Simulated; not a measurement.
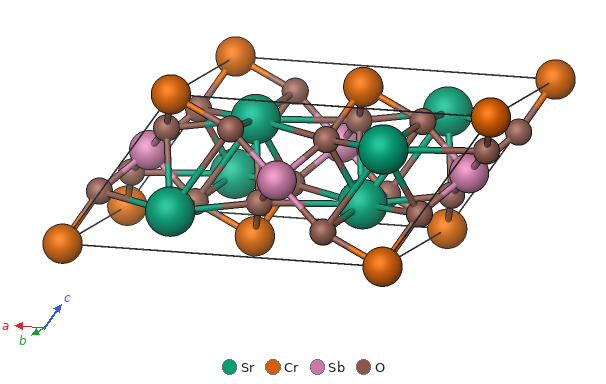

Structure drawing (ball-and-stick), viewed from a general direction. The edges of the conventional unit cell are marked.

Cell constants: a = 9.78 Å, b = 5.64 Å, c = 5.69 Å, α = 90.00°, β = 125.57°, γ = 90.00°.

The composition is Sr$_{2}$CrSbO$_{6}$.

**Which of the Bravais lattices applies?**

Base-centred monoclinic.

**Give the space group.**

C2/m (No. 12), with Sr on 4i, Cr on 2a, Sb on 2d, O on 4i and O on 8j.

**Describe the connectivity.**

The bonds build a three-dimensional framework.

Starting structure: a structure listed in the Materials Project. Earlier steps of the study may have refined or changed the cell and positions. It was run through an electronic-structure code as a DFT input.

The run behind this (10 atoms in its input) took 4.4 min of wall time on 2 threads (processor not recorded). The program was a development build.
